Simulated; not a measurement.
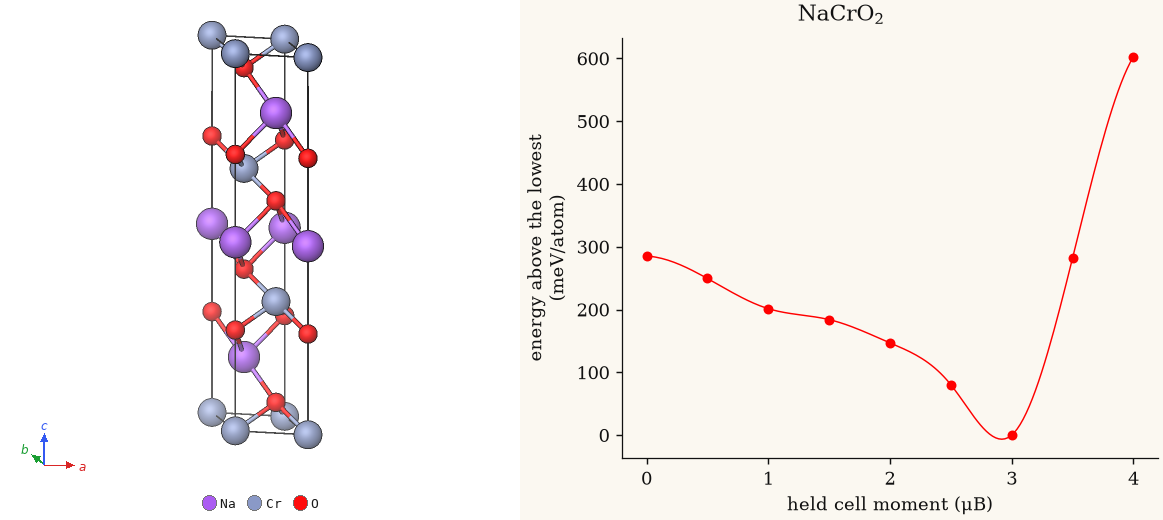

The figure shows the energy above the lowest against held cell moment for NaCrO₂, space group R-3m (No. 166). The conventional cell is drawn beside the plot.

Structure:
```
Na Cr O
1.0
     1.49540    0.86337    5.25411
    -1.49540    0.86337    5.25411
     0.00000   -1.72674    5.25411
Na Cr O
1 1 2
Direct
  0.50000 0.50000 0.50000
  0.00000 0.00000 0.00000
  0.26720 0.26720 0.26720
  0.73280 0.73280 0.73280
```

How it was computed, with an electronic-structure code: fixed-spin-moment curve at fixed atoms: the total collinear moment of the cell is held, energies count from the lowest point of the curve, pressure is positive in compression; plane-wave DFT of a periodic cell. Level: PBEsol, collinear spin.

cell charge 0 e; exact exchange fraction 0; potentials PAW default; wave cutoff 420 eV; k mesh 12x12x12; k shift none; occupation rule Gaussian; occupation width 0.02 eV.

From this curve and the settings, what does the calculation give for the pressure and largest site moment at the same points?

The pressure goes from −10.9 GPa at held cell moment 0.0 μB to 11.5 GPa at 4.0 μB, not monotonically, and changes sign near 3.2 μB. The largest site moment rises from 0.000 μB at held cell moment 0.0 μB to 2.692 μB at 4.0 μB.

```json
{"held cell moment (μB)": "0.0", "pressure (GPa)": "-10.9", "largest site moment (μB)": "0.000"}
{"held cell moment (μB)": "0.5", "pressure (GPa)": "-8.0", "largest site moment (μB)": "0.425"}
{"held cell moment (μB)": "1.0", "pressure (GPa)": "-6.2", "largest site moment (μB)": "0.829"}
{"held cell moment (μB)": "1.5", "pressure (GPa)": "-7.1", "largest site moment (μB)": "1.249"}
{"held cell moment (μB)": "2.0", "pressure (GPa)": "-6.3", "largest site moment (μB)": "1.672"}
{"held cell moment (μB)": "2.5", "pressure (GPa)": "-4.5", "largest site moment (μB)": "2.068"}
{"held cell moment (μB)": "3.0", "pressure (GPa)": "-1.9", "largest site moment (μB)": "2.423"}
{"held cell moment (μB)": "3.5", "pressure (GPa)": "4.5", "largest site moment (μB)": "2.556"}
{"held cell moment (μB)": "4.0", "pressure (GPa)": "11.5", "largest site moment (μB)": "2.692"}
```

Limits of the calculation: one run started without moments.

Timing: 9 timed runs behind this (PBEsol single point; inputs of 4 atoms) took 5.8 to 16 s of wall time each (median 12 s), on one thread of Intel Xeon Platinum 8581C (Emerald Rapids). Launch command: `dft run input.yaml --threads 1 --pin off --max-ram 2560MiB --backend cpu --events-out ev --progress --plain --runs-dir out`. The hosts were shared, so the times are rough. The program was a development build.
